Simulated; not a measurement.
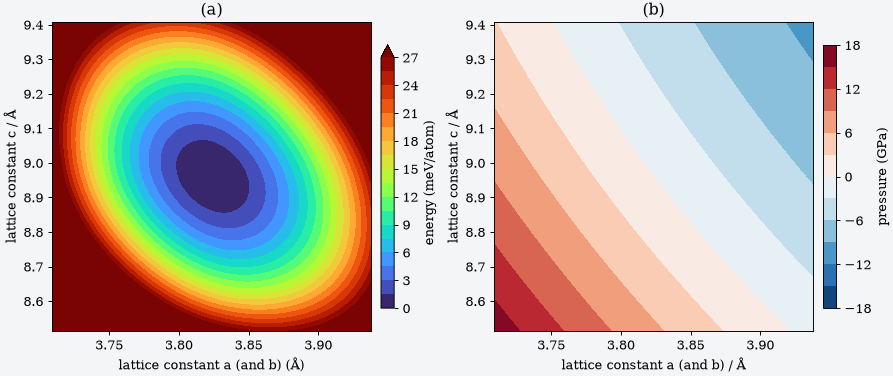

ZrGa3 (I4/mmm, No. 139; 4 atoms in the cell). The energy is mapped over the lattice constants a and c of the conventional cell. First axis: lattice constant a (and b). Second axis: lattice constant c. Nothing is relaxed (symmetry fixes all fractional coordinates). The scan uses a 5 × 5 grid. Energies: meV/atom, counted from the lowest grid point. All numbers below come from an electronic-structure code, DFT LDA, scalar-relativistic, plane waves, PAW. Settings: cutoff 420 eV, k-mesh 14×14×14, gaussian smearing 0.15 eV, no spin polarisation.

Panel (a) is the energy; panel (b) is the computed pressure, in GPa.

In the figure: filled contours, one colour for all values above the top of the scale. Between grid points the surface is interpolated.

> How does the pressure vary over the map, and what is it at the lowest grid point?

It runs from −9.8 GPa at lattice constant a (and b) = 3.938 Å, lattice constant c = 9.409 Å to 16.9 GPa at lattice constant a (and b) = 3.709 Å, lattice constant c = 8.512 Å. At the lowest grid point, lattice constant a (and b) = 3.823 Å, lattice constant c = 8.960 Å, it is 0.0 GPa.

| lattice constant c ↓, lattice constant a (and b) → | 3.709 | 3.766 | 3.823 | 3.881 | 3.938 |
| --- | --- | --- | --- | --- | --- |
| 9.409 | 3.1 | −1.0 | −4.5 | −7.4 | −9.8 |
| 9.184 | 5.7 | 1.3 | −2.5 | −5.6 | −8.2 |
| 8.960 | 8.8 | 4.0 | 0.0 | −3.4 | −6.3 |
| 8.736 | 12.5 | 7.4 | 3.0 | −0.7 | −3.9 |
| 8.512 | 16.9 | 11.4 | 6.6 | 2.5 | −1.0 |

Timing: the run behind this (4 atoms in its input) took 20 min (wall time) on 2 threads of Intel Xeon at 2.5 GHz (Skylake/Cascade Lake). Command: `dft run input.yaml --threads 2 --pin off --max-ram 4096MiB --backend cpu --events-out ev --progress --plain --runs-dir out`. The host was shared with other jobs. The program was a development build.
